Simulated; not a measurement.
GaP and related structures: several calculations on one system

## 1. Relaxation

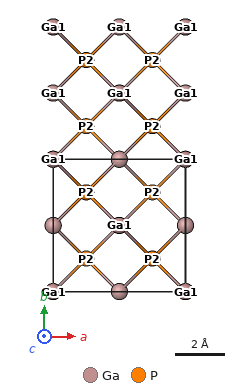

This is the input geometry for a relaxation of crystalline GaP (set up in F-43m). The picture is a ball-and-stick view of the conventional cell (4 times the calculation's cell), repeated 1 × 2 × 1 with one cell outlined, seen along the c axis. Lengths and directions refer to the drawn axes.

These are results of DFT PBE, scalar-relativistic, plane waves, PAW, not measurements.

Input file:
```yaml
crystal:
  lattice:
    - [0.0, 2.72525, 2.72525]
    - [2.72525, 0.0, 2.72525]
    - [2.72525, 2.72525, 0.0]
  atoms:
    - { symbol: Ga, position: [0.0, 0.0, 0.0] }
    - { symbol: P, position: [0.75, 0.75, 0.75] }
basis:
  ecutwfc: 420
kpoints:
  mp_grid: { grid: [8, 8, 8] }
hamiltonian:
  xc: pbe
scf:
  occupations: { method: gaussian, width: 0.02 }
output:
  forces: true
  stress: true
  eigenvalues: true
relax:
  adjacent_minimum: "off"
  f_tol: 0.005
  max_steps: 80
  cell: { stress_tol: 0.05 }
```

Run as
```bash
dft run input.yaml --threads 4 --pin off --max-ram 9216MiB --backend cpu --events-out ev --progress --plain --runs-dir out
```

> What does the optimiser find from here?

The energy falls by 4.7 meV per atom in 2 accepted moves (3 points after the start). All forces vanish by symmetry, so only the cell relaxes. Pressure: 2.51 GPa at the start and 0.04 GPa at the end. At 1 point the geometry stayed and the basis and grid were re-selected for the new cell (energy shift of 0.2 meV per atom at most each time). The atoms keep their places relative to the cell (all moves are under 0.005 Å). The drawn cell changes as follows: a = b = c 5.450 → 5.505 Å (+1.0 %); the volume changes by +3.0 %. Among the contacts that change: Ga1–P2 2.360 → 2.384 Å. The space group stays F-43m (No. 216). The run took 2.6 s on 4 threads of Arm Neoverse V1, on a shared host, peak memory 0.33 GiB.

Step by step:

```
step  E − E(0), meV/atom  pressure, GPa  volume, Å³/atom                      note
   0                0.00           2.51           20.240                          
   1               -4.18           0.75           20.666                          
   2               -4.59           0.04           20.854                          
   3               -4.75           0.04           20.854  same geometry, new basis
```

The end point in the same view:

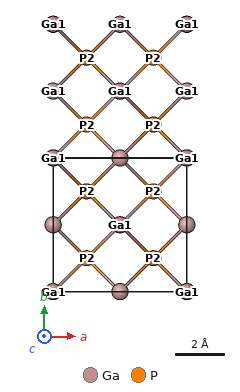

## 2. Relaxation

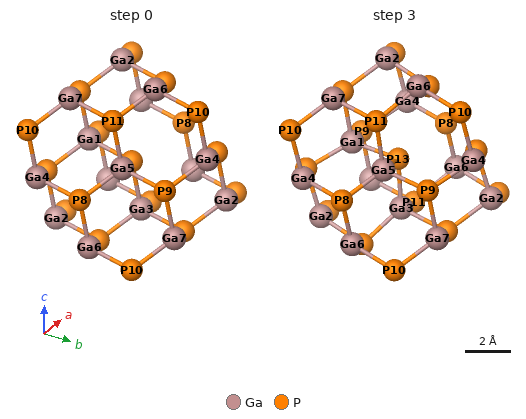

The structure of a defect cell of composition Ga7P8 (cell charge −3) before (left) and after (right) a relaxation, at one scale.

The picture is a ball-and-stick view of the atoms within 5.8 Å of the atom that moves most (axes of the conventional cell (4 times the calculation's cell)), seen from a free direction. Lengths and directions refer to the drawn axes.

Case: Ga vacancy, atoms relaxed.

Theory: DFT PBE, scalar-relativistic, plane waves, PAW. (plane-wave cutoff 420 eV; k-point mesh 4 × 4 × 4; occupations gaussian; smearing width 0.05 eV; no spin polarisation; atoms relaxed in a fixed cell; force threshold 0.02 eV/Å; at most 50 steps)

Q: Describe what moved and what it gained.

A: The energy falls by 1.219 eV per cell of the calculation in 3 geometry steps. The largest force component goes from 1.5 to 0.0037 eV/Å. The largest moves, 0.19 Å, are those of P atoms. Largest moves by element: P 0.19 Å, Ga 0.16 Å. The lattice vectors keep their values. Near-neighbour distances that change, for instance: Ga–P 2.384 → 2.471 Å, Ga–P 2.384 → 2.406 Å, Ga–P 2.384 → 2.378 Å. Bond angles that change, for instance: P–Ga–P 109.5° → 124.4°, Ga–P–Ga 109.5° → 101.1°, P–Ga–P 109.5° → 102.6°. The run took 34 s on 4 threads of Arm Neoverse V1 (shared host), peak memory 0.93 GiB.

Limits of the set-up: the periodic images lie only 7.8 Å apart, so the values are limited by the cell's size; the cell is charged, on a uniform background, and energies carry no finite-size correction.

## 3. Vacancy jump

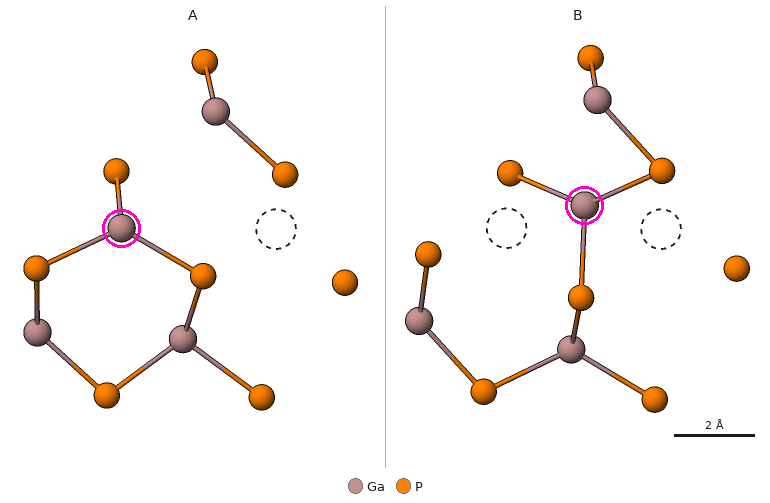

A vacancy jump of gallium in GaP (F-43m phase), in a cell of charge −3 (on a uniform background) with 15 atoms, whose images lie 7.8 Å apart. One frame is the relaxed vacancy; in the other the neighbouring Ga atom (ringed) was set half-way along its jump of 3.89 Å and all atoms were relaxed in the symmetry of that start. Dashed circles mark empty sites. A ball-and-stick model of the slice 3.8 Å thick through the jump, out to 5.1 Å from its middle, seen across the jump.

Method: DFT PBE, scalar-relativistic, plane waves, PAW. (plane-wave cutoff 420 eV; k-point mesh 4 × 4 × 4; occupations gaussian; smearing width 0.05 eV; no spin polarisation; atoms relaxed in a fixed cell; force threshold 0.02 eV/Å).

Question: Which frame is the half-way one, and how far apart are the two in energy?

Answer: Frame B is the half-way start after relaxation. It lies 1.98 eV above the relaxed vacancy. The atom stays half-way, bowed 0.50 Å off the straight line. The symmetry of the start was kept and can hold it there, so for a path with one hump at the middle this is the barrier or an upper bound to it. There it has 5 P as nearest neighbours, the closest at 2.33 Å. The gap on the mesh is 0.82 eV with the relaxed vacancy and 0.00 eV half-way.

Limits of the set-up: the periodic images lie only 7.8 Å apart, so the values are limited by the cell's size; the cell is charged, on a uniform background, and energies carry no finite-size correction.
